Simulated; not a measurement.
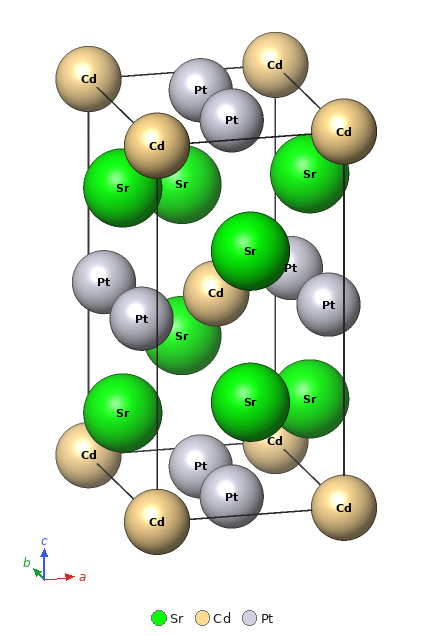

This spheres-only model is shown slightly off an axis. The conventional unit cell is outlined; an atom on or near a face, edge or corner is repeated at each equivalent position.

Sr2CdPt2, space group Immm (No. 71), a = 4.581 Å, b = 6.031 Å, c = 9.226 Å, α = 90.00°, β = 90.00°, γ = 90.00°. The cell started as a measured structure from the Crystallography Open Database. Earlier steps of the study may have refined or changed the cell and positions. It went into a calculation with the program.

This one geometry was computed with an electronic-structure code (DFT, plane waves, PAW) at three levels of theory: r2SCAN, PBEsol and PBE.

### Which level gives the highest pressure at this volume, and what does that say about its equilibrium volume?

Highest: PBE (0.0 GPa), which points to the largest equilibrium volume. Lowest, with the smallest volume: PBEsol (-3.5 GPa). Levels within 0.5 GPa of each other can't be told apart.

### How does the band gap change with the level of theory?

All levels give a metal.

### Collect the results in a table.

| level | cutoff (eV) | k-mesh of the run's cell | gap (eV) | pressure (GPa) |
| --- | --- | --- | --- | --- |
| r2SCAN | 500 | 10×10×10 | metal | -1.6 |
| PBEsol | 420 | 10×10×10 | metal | -3.5 |
| PBE | 420 | 10×10×10 | metal | 0.0 |

Gaps are taken on the k-mesh, the band path or extra points of each run.

Wall time of the runs with 5 atoms in the input: PBEsol single point, 3.7 min; PBE single point, 3.8 min; r2SCAN single point, 6.4 min. They ran on one thread (processor not recorded). Each time covers all that its run computed. The program was a development build.
